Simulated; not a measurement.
# Run report: Zn12CO14, single-point calculation (part 1 of 2)

The run: single-point calculation of Zn12CO14 (slab, 27 atoms in the cell). Method and program: DFT PBE, scalar-relativistic, plane waves, PAW, no spin polarisation.

The structure derives from an entry of the Crystallography Open Database. It belongs to a series of runs on one base structure; here: the whole at its places in the relaxed adsorbed structure. Figures and captions count atoms from 1; the log counts them from 0 in places.

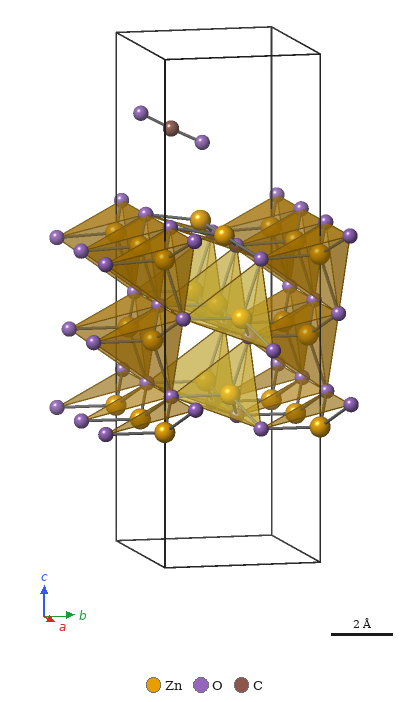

Figure 1. The structure (polyhedral view of the cell of the calculation, with the vacuum cut short, seen slightly off an axis; polyhedra are completed across the faces of the cell).

Key numbers

| quantity | value |
| --- | --- |
| outcome | converged |
| electrons treated | 232 |
| free energy | −48022.7315 eV |
| work function, top face | 4.96 eV |
| work function, bottom face | 4.79 eV |
| Fermi energy | −0.758 eV |
| gap on the k-point mesh | 0.72 eV |
| work function (upper face) | 4.96 eV |
| largest force (length of the vector) | 1.804 eV/Å |
| hardware | 4 threads of Arm Neoverse V2, 24 GiB of memory available, shared host |
| wall time | 24 s (CPU time 83 s) |
| peak memory | 2.4 GiB |

Input file
```yaml
crystal:
  lattice:
    - [6.5589506404, 0.0, 0.0]
    - [0.0, 5.2931304652, 0.0]
    - [0.0, 0.0, 27.1019208562]
  atoms:
    - { symbol: Zn, position: [0.5, 0.9984973118, 0.2951820295] }
    - { symbol: Zn, position: [0.0, 0.9984973118, 0.2951820295] }
    - { symbol: O, position: [0.5, 0.6194026882, 0.2951820295] }
    - { symbol: O, position: [0.0, 0.6194026882, 0.2951820295] }
    - { symbol: Zn, position: [0.75, 0.4984973118, 0.3301132428] }
    - { symbol: Zn, position: [0.25, 0.4984973118, 0.3301132428] }
    - { symbol: O, position: [0.75, 0.1194026882, 0.3301132428] }
    - { symbol: O, position: [0.25, 0.1194026882, 0.3301132428] }
    - { symbol: Zn, position: [0.75, 0.9984973118, 0.3999756695] }
    - { symbol: Zn, position: [0.25, 0.9984973118, 0.3999756695] }
    - { symbol: O, position: [0.75, 0.6194026882, 0.3999756695] }
    - { symbol: O, position: [0.25, 0.6194026882, 0.3999756695] }
    - { symbol: Zn, position: [0.0003489109, 0.4944346738, 0.4322458881] }
    - { symbol: Zn, position: [0.4996510891, 0.4944346738, 0.4322458881] }
    - { symbol: O, position: [-8.80096e-05, 0.1174572488, 0.4339988573] }
    - { symbol: O, position: [0.5000880096, 0.1174572488, 0.4339988573] }
    - { symbol: Zn, position: [-5.60936e-05, 0.9959070278, 0.5076060592] }
    - { symbol: Zn, position: [0.5000560936, 0.9959070278, 0.5076060592] }
    - { symbol: O, position: [0.0002193323, 0.6181876655, 0.5042928851] }
    - { symbol: O, position: [0.4997806677, 0.6181876655, 0.5042928851] }
    - { symbol: Zn, position: [0.25, 0.4637951888, 0.5281239246] }
    - { symbol: Zn, position: [0.75, 0.4600450373, 0.5259533203] }
    - { symbol: O, position: [0.25, 0.1120989993, 0.5377887663] }
    - { symbol: O, position: [0.75, 0.113103395, 0.5381899519] }
    - { symbol: O, position: [0.25, 0.0800025048, 0.6625128696] }
    - { symbol: C, position: [0.25, 0.2746002378, 0.642407611] }
    - { symbol: O, position: [0.25, 0.4755567337, 0.6238425099] }
basis:
  ecutwfc: 420
kpoints:
  mp_grid: { grid: [3, 3, 1] }
hamiltonian:
  xc: pbe
scf:
  occupations: { method: gaussian, width: 0.05 }
output:
  forces: true
  eigenvalues: true
  write_density: true
  volumetric_format: npy
efield:
  axis: 3
  dipole_correction: true
  ramp_width: 0.04
```

Launched with:
```bash
dft run input.yaml --threads 4 --pin off --max-ram 10240MiB --backend cpu --events-out ev --progress --plain --runs-dir out
```

Log
```
Engine: dft, aarch64-unknown-linux-gnu
Pseudopotentials: kind: paw
Pseudopotential: Zn, paw, valence charge 12, recommended cutoff 420 eV (normal), Zn.paw
Pseudopotential: O, paw, valence charge 6, recommended cutoff 420 eV (normal), O.paw
Pseudopotential: C, paw, valence charge 4, recommended cutoff 420 eV (normal), C.paw
Functional definition: PBE
  parameter kappa = 0.804
  parameter beta = 0.06672455060314922
  exchange = pbe_x(kappa = kappa, mu = beta*pi^2/3)
  correlation = pbe_c(beta = beta)
Crystal: 27 atoms, lattice volume = 940.908 Å³
Basis set: ecut = 420 eV, 18319 PW (Γ), exchange–correlation on 90×72×384 points (8 copies of the dense FFT grid, shifted against one another)
Bands: 143, of which v1, the nominal top of the filled ones, is band 116 counted from 1 (115 counted from 0)
Symmetry: 2 space group operations
Space group: Pm (ITA 6), of the structure as read, at distance tolerance 9.8e-5 Å
k-points: 4 of 9 (time reversal used)
Non-local potential: Zn, projectors of the file, l = 0: 2, l = 1: 2, l = 2: 3, l = 3: 1
Non-local potential: O, projectors of the file, l = 0: 2, l = 1: 2, l = 2: 1
Non-local potential: C, projectors of the file, l = 0: 2, l = 1: 2, l = 2: 1
PAW form: soft (Blöchl's): semilocal exchange-correlation on the pseudo side does not see the compensation charge
PAW one-centre angular grid: Zn, 590 points (default); XC on 64 Gauss nodes
PAW one-centre angular grid: O, 110 points (default); XC on 64 Gauss nodes
PAW one-centre angular grid: C, 110 points (default); XC on 64 Gauss nodes
Initial density: superposition of atomic densities (neutral atoms: chi_scale 0, normalization atom), corrected by the library's trained network
Initial wavefunctions: pseudopotential atomic-orbital guess
Functional: x = pbe(κ = 0.804, μ = 0.2195149727645171), c = pbe(β = 0.06672455060314922)
SCF iter   1: F=—  HF=-48022.746867 eV  |F-HF|=—  |Δ(HF+E_count)|=         —  Δρ=2.42e-3  dr2=7.36e-2  ethr=1.77e-3  p=-0.103 e·Å  D=-1.98e-2 V/Å  ΔV_dip=0.54 eV  dr2_dipole=1.92e-5  V_vac-E_F(+/−)=5.27/4.73 eV  ⟨swp⟩=7.2  Hψ=2800  notcnv=0  defer=56
efield: sawtooth ramp at fractional position 0.9588 (placed from the atoms, in the widest stretch of the axis that holds none; the zero of the levels goes with the place), width 0.0400; the density the first Hamiltonian is built on has a dipole p = -0.103 e·Å; the dipole correction subtracts the counter field D = -1.98e-2 V/Å, which shifts the + side's vacuum level by +0.54 eV against the − side's; the planar-averaged density in the ramp window peaks in size at 5.2e-6 e/Å³
preconditioner: auto → Resta (q_TF=auto, 2.160 Å⁻¹)  ε∞=3.5  [insulator: Δε(μ)=0.687 eV  Ē_g=11.638 eV  σ=0.050 eV  W_gap=1.00  n_scr=152 (ndim 8)  ℏωp=18.4 eV  f_vac=0.622  D(μ)=0.00/eV (n_scr^D=0)  ε∞_Penn≈3.5  vacuum switching on, ρ_ref=9.8e-3 e/Å³]
SCF iter   2: F=—  HF=-48022.732553 eV  |F-HF|=—  |Δ(HF+E_count)|=   1.43e-2  Δρ=1.19e-3  dr2=1.17e-2  ethr=3.17e-5  p=-0.077 e·Å  D=-1.47e-2 V/Å  ΔV_dip=0.40 eV  dr2_dipole=1.80e-4  V_vac-E_F(+/−)=5.17/4.77 eV  ⟨swp⟩=2.0  Hψ=1141  notcnv=0  defer=90
SCF iter   3: F=—  HF=-48022.731228 eV  |F-HF|=—  |Δ(HF+E_count)|=   1.33e-3  Δρ=5.74e-4  dr2=3.92e-3  ethr=5.06e-6  p=-0.054 e·Å  D=-1.03e-2 V/Å  ΔV_dip=0.28 eV  dr2_dipole=2.22e-6  V_vac-E_F(+/−)=5.06/4.78 eV  ⟨swp⟩=2.0  Hψ=932  notcnv=0  defer=90
SCF iter   4: F=—  HF=-48022.731215 eV  |F-HF|=—  |Δ(HF+E_count)|=   1.29e-5  Δρ=2.57e-4  dr2=5.18e-4  ethr=1.69e-6  p=-0.038 e·Å  D=-7.32e-3 V/Å  ΔV_dip=0.20 eV  dr2_dipole=7.97e-6  V_vac-E_F(+/−)=4.99/4.79 eV  ⟨swp⟩=2.0  Hψ=1070  notcnv=0  defer=90
SCF iter   5: F=—  HF=-48022.731196 eV  |F-HF|=—  |Δ(HF+E_count)|=   1.91e-5  Δρ=1.03e-4  dr2=9.83e-5  ethr=2.23e-7  p=-0.034 e·Å  D=-6.52e-3 V/Å  ΔV_dip=0.18 eV  dr2_dipole=1.45e-7  V_vac-E_F(+/−)=4.97/4.79 eV  ⟨swp⟩=2.8  Hψ=1161  notcnv=0  defer=90
SCF iter   6: F=—  HF=-48022.731461 eV  |F-HF|=—  |Δ(HF+E_count)|=   2.64e-4  Δρ=2.89e-5  dr2=6.98e-6  ethr=4.24e-8  p=-0.033 e·Å  D=-6.34e-3 V/Å  ΔV_dip=0.17 eV  dr2_dipole=4.06e-8  V_vac-E_F(+/−)=4.96/4.79 eV  ⟨swp⟩=2.0  Hψ=939  notcnv=0  defer=90
SCF iter   7: F=—  HF=-48022.731468 eV  |F-HF|=—  |Δ(HF+E_count)|=   7.61e-6  Δρ=2.28e-5  dr2=4.05e-6  ethr=3.01e-9  p=-0.033 e·Å  D=-6.28e-3 V/Å  ΔV_dip=0.17 eV  dr2_dipole=3.52e-9  V_vac-E_F(+/−)=4.96/4.79 eV  ⟨swp⟩=2.0  Hψ=946  notcnv=0  defer=90
SCF iter   8: F=-48022.731468 eV  HF=-48022.731468 eV  |F-HF|=2.68e-7  |Δ(HF+E_count)|=   6.17e-7  Δρ=3.33e-6  dr2=8.96e-8  ethr=4.31e-11  p=-0.033 e·Å  D=-6.27e-3 V/Å  ΔV_dip=0.17 eV  dr2_dipole=1.46e-9  V_vac-E_F(+/−)=4.96/4.79 eV  ⟨swp⟩=18.8  Hψ=4137  notcnv=0
SCF 1 converged in 8 iterations: F = -48022.731468 eV  dr2 = 8.96e-8
  greatest PAW one-centre occupation: 0.988 electrons in one spin orbital (limit 2), on the Zn atom at site 1 (counted from 0), in its partial waves of l = 2
SCF converged after 8 iterations
Free energy (F): -48022.731468 eV
Harris-Foulkes:  -48022.731468 eV  (|F-HF|=2.68e-7)
Internal energy: -48022.731468 eV  (E = F + TS)
E sigma→0 (E₀):  -48022.731468 eV
Fermi energy:    -0.758171 eV
Dipole field:    D = -0.006244 V/Å  (p = -0.032468 e·Å, saw-weighted, corrected)
Work function:   Φ+ = 4.9614 eV   Φ− = 4.7921 eV
Levels:          The Fermi level and band energies are counted from a zero that moves with the ramp; work functions are not
--- Per-component energies (eV) ---
  E_band       = -1628.787652
  E_kinetic    = 4088.258277
  E_local      = -298081.206562  (includes V_loc(G=0)·N_el)
  E_nonlocal   = 8129.173214
  E_hartree    = 145777.259928
  E_xc         = -2704.817140
  E_vxc        = -1971.886612  (∫ρ·V_xc dr)
  E_paw        = -24292.104730  (= ΣΔE_a)
  E_vpaw       = -5345.809894  (= ΣTr[D̂ρ^β])
  E_aug_tail   = 0.029535  (compensation charges beyond the density's cutoff)
  E_efield     = 0.000101  (sawtooth field / dipole correction)
  E_vefield    = -1.856952  (∫n·V_field dr)
  E_ewald      = 119060.675908
  E_smearing   = -0.000000  (= −TS)
  E_closure    = -0.000000  (closes the sum)
  Σ components = -48022.731468   (vs F -48022.731468, Δ=0.00e0)
--- Forces (eV/Å), atoms counted from 1 ---
  atom   1  Zn     0.00135230    -1.36399793     1.18009510
  atom   2  Zn    -0.00135230    -1.36399793     1.18009510
  atom   3  O     -0.00080007     0.73746361     0.22722100
  atom   4  O      0.00080007     0.73746361     0.22722100
  atom   5  Zn     0.00000000     0.65945836    -0.90401845
  atom   6  Zn     0.00000000     0.65987148    -0.91035440
  atom   7  O      0.00000000     0.07006869    -0.99955125
  atom   8  O      0.00000000     0.07007716    -0.99459231
  atom   9  Zn     0.00000000    -0.15993692     0.26299308
  atom  10  Zn     0.00000000    -0.15436510     0.27239787
  atom  11  O      0.00000000     0.04697116     0.24099855
  atom  12  O      0.00000000     0.06007385     0.21770537
  atom  13  Zn    -0.00035619    -0.00001531     0.00016284
  atom  14  Zn     0.00035619    -0.00001531     0.00016284
  atom  15  O      0.00038187    -0.00003496     0.00054894
  atom  16  O     -0.00038187    -0.00003496     0.00054894
  atom  17  Zn    -0.00060639    -0.00009581     0.00021677
  atom  18  Zn     0.00060639    -0.00009581     0.00021677
  atom  19  O     -0.00126160     0.00045024    -0.00107512
  atom  20  O      0.00126160     0.00045024    -0.00107512
  atom  21  Zn     0.00000000     0.00067277     0.00283071
  atom  22  Zn     0.00000000     0.00040684    -0.00077001
  atom  23  O      0.00000000    -0.00030408     0.00003715
  atom  24  O      0.00000000     0.00002735    -0.00040250
  atom  25  O      0.00000000    -0.00604994     0.00262601
  atom  26  C      0.00000000     0.01260963    -0.00484636
  atom  27  O      0.00000000    -0.00702620     0.00079157
  max |Σ_I F_I| component: 1.84e-4 eV/Å
--- Band table (eV) ---
```
